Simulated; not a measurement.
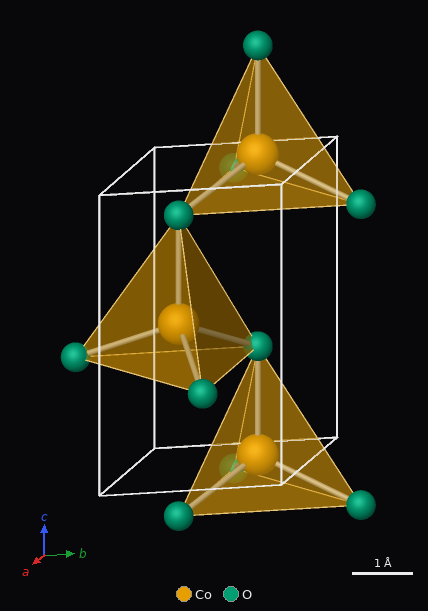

Polyhedral drawing of the structure, looking slightly off an axis. The conventional unit cell is outlined; an atom on or near a face, edge or corner is repeated at each equivalent position. A few atoms beyond the faces are included. Cell: a = 3.17 Å, b = 3.17 Å, c = 5.29 Å, α = 90.00°, β = 90.00°, γ = 120.00°.

The initial geometry was a structure listed in the Materials Project. Earlier steps of the study may have refined or changed the cell and positions. The program was used for an electronic-structure calculation on it.

Summary of the structure:

Answer. The formula is CoO. Space group P6_3mc (No. 186), lattice primitive hexagonal. Type of structure: wurtzite. Cell content 2 Co, 2 O; Z = 2. The polyhedra are CoO4 tetrahedra; they share corners. Co is linked to four O in a tetrahedral arrangement at about 1.9 to 2.0 Å. The O atoms are each bonded to four Co in a tetrahedral arrangement at about 1.9 to 2.0 Å.

The calculation used DFT LDA, scalar-relativistic, plane waves, PAW, with an energy cutoff of 420 eV, k-grid 12×12×8, Gaussian smearing of 0.01 eV, collinear spins.

Which atoms carry magnetic moments in this run, and how do they order?

Answer. The state reached is antiferromagnetic. Sizes: Co 2.0 μB; net moment 0.0 μB in the run's cell of 4 atoms.

What is the electronic character?

Answer. No gap: in this calculation bands cross the Fermi level.

Give the Bader charge of each element.

Answer. Co +1.08 e; O -1.08 e.

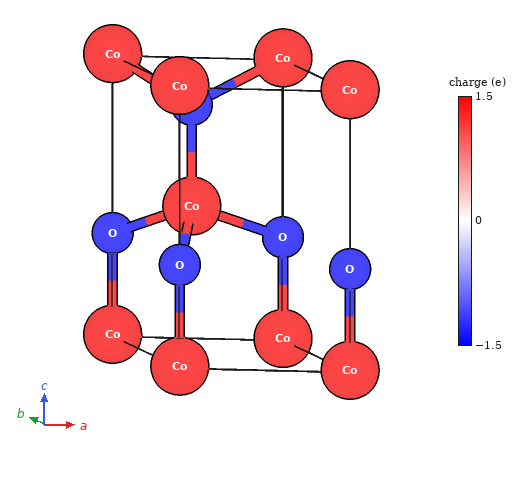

The atoms coloured by those charges. The run's cell of 4 atoms is drawn, so axes and origin can differ from the first picture.

Has the structure come to rest?

Answer. No. The largest force is 0.08 eV/Å. The pressure is -17.5 GPa, so the cell would contract.

Time and hardware: the LDA single point behind this (4 atoms in its input) needed 1.8 min of wall time on one thread of Intel Xeon 6975P-C (Granite Rapids), with a peak memory of 0.79 GiB. Command: `dft run input.yaml --threads 1 --pin off --max-ram 2560MiB --backend cpu --events-out ev --progress --plain --runs-dir out`. The host was shared, and the program was a development build.
